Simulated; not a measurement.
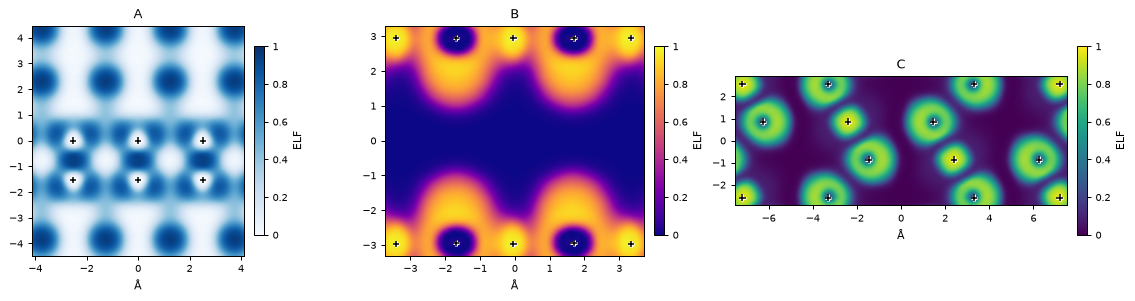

The electron localisation function of 3 systems, each on a plane through atoms (crosses mark nuclei in the plane).

The calculation used Kohn-Sham DFT of a periodic cell, PBE, built-in PAW.

System 1: CrO₂, the (110) plane of the conventional cell. Space group R-3m; a structure from a database of computed crystals, not necessarily the ambient phase; not relaxed (largest force 0.3 eV/Å); computed pressure about −8 GPa in this cell; spin-polarised.

```yaml
crystal:
  lattice:
    - [2.97994, 0.00000, 0.00000]
    - [-1.48997, 2.58070, 0.00000]
    - [0.00000, 0.00000, 14.36986]
  atoms:
    - { symbol: Cr, position: [0.33333, 0.66667, 0.16667] }
    - { symbol: Cr, position: [0.00000, 0.00000, 0.50000] }
    - { symbol: Cr, position: [0.66667, 0.33333, 0.83333] }
    - { symbol: O, position: [0.00000, 0.00000, 0.23092] }
    - { symbol: O, position: [0.66667, 0.33333, 0.56425] }
    - { symbol: O, position: [0.33333, 0.66667, 0.89758] }
    - { symbol: O, position: [0.66667, 0.33333, 0.10242] }
    - { symbol: O, position: [0.33333, 0.66667, 0.43575] }
    - { symbol: O, position: [0.00000, 0.00000, 0.76908] }
```

System 2: HBr, the (011̄) plane of the conventional cell. Space group P1; a structure from a database of computed crystals, not necessarily the ambient phase; not relaxed (largest force 0.7 eV/Å).

System 3: C, the (100) plane of the conventional cell. Space group P6₃/mmc; not relaxed (largest force 0.3 eV/Å); computed pressure about 2 GPa in this cell.

```xyz
8
Lattice="2.5221 0.0000 0.0000 -1.2611 2.1842 0.0000 0.0000 0.0000 8.2371" Properties=species:S:1:pos:R:3 pbc="T T T"
C     1.2611    0.7281    6.9501
C     0.0000    1.4561    2.8315
C     1.2611    0.7281    5.4056
C     0.0000    1.4561    1.2870
C     0.0000    0.0000    7.4649
C     0.0000    0.0000    3.3463
C     0.0000    0.0000    4.8908
C     0.0000    0.0000    0.7722
```

**Match each panel to its system.**

Panel A is system 3, C: the plane holds C. C–C (1.54 Å): the ELF peaks at about 0.95 between the atoms: localised, covalent bonding. Panel B is system 2, HBr: the plane holds Br and H. Br–H (1.65 Å): the ELF climbs to about 1 towards the hydrogen, as it does in any bond to H. Panel C is system 1, CrO₂: the plane holds Cr and O. Cr–O (1.95 Å): the ELF peaks at about 0.85 in the valence shell of O, 0.6 Å from its nucleus, and is about 0.25 at the midpoint (no shared electron pair shows on this line).

Timing: 3 timed runs behind this (PBE single point; inputs of 2 to 8 atoms) took 1.8 to 7.9 s of wall time each, on 2 to 4 threads of Arm Neoverse V1. Launch command of the longest: `dft run input.yaml --threads 2 --pin off --max-ram 5120MiB --backend cpu --events-out ev --progress --plain --runs-dir out`. The hosts were shared with other jobs. The program was a development build.
